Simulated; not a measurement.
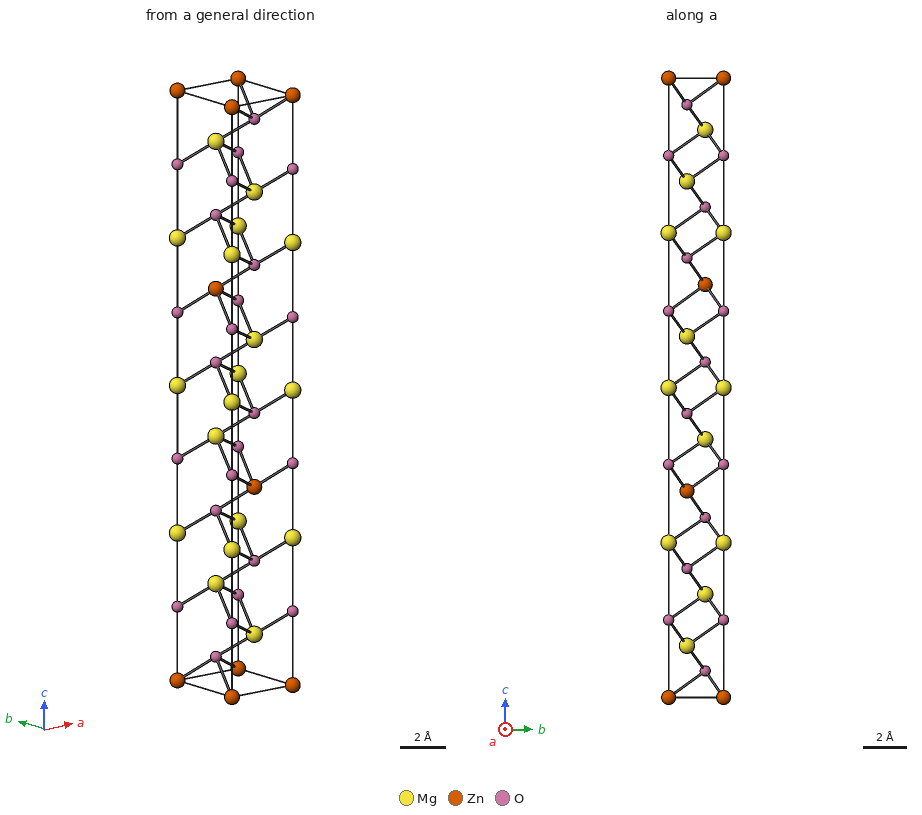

The crystal in a ball-and-stick representation, seen from a general direction and along the a axis. Thin lines show the conventional unit cell, with boundary atoms drawn in all their periodic places.

The bonds drawn are Mg–O up to 2.65 Å, O–Zn up to 2.44 Å (cut-off distances).

Count the atoms and give the formula.

Answer. Mg$_{3}$ZnO$_{4}$. The cell holds 9 Mg, 3 Zn, 12 O, counting shared atoms by their share.

What are the crystal system and the lattice centring?

Answer. Rhombohedral (trigonal R) lattice; the crystal system is trigonal.

What kind of network do the bonds form?

Answer. The bonds build a three-dimensional framework.

It derives from a structure listed in the Materials Project. The picture shows the end point of a geometry optimisation with the program, DFT, PBEsol, plane waves, PAW.

Run time: the PBEsol relaxation behind this (8 atoms in its input) needed 21 s of wall time on 4 threads of Arm Neoverse V2, with a peak memory of 0.5 GiB. The host was shared with other jobs. The program was a development build.
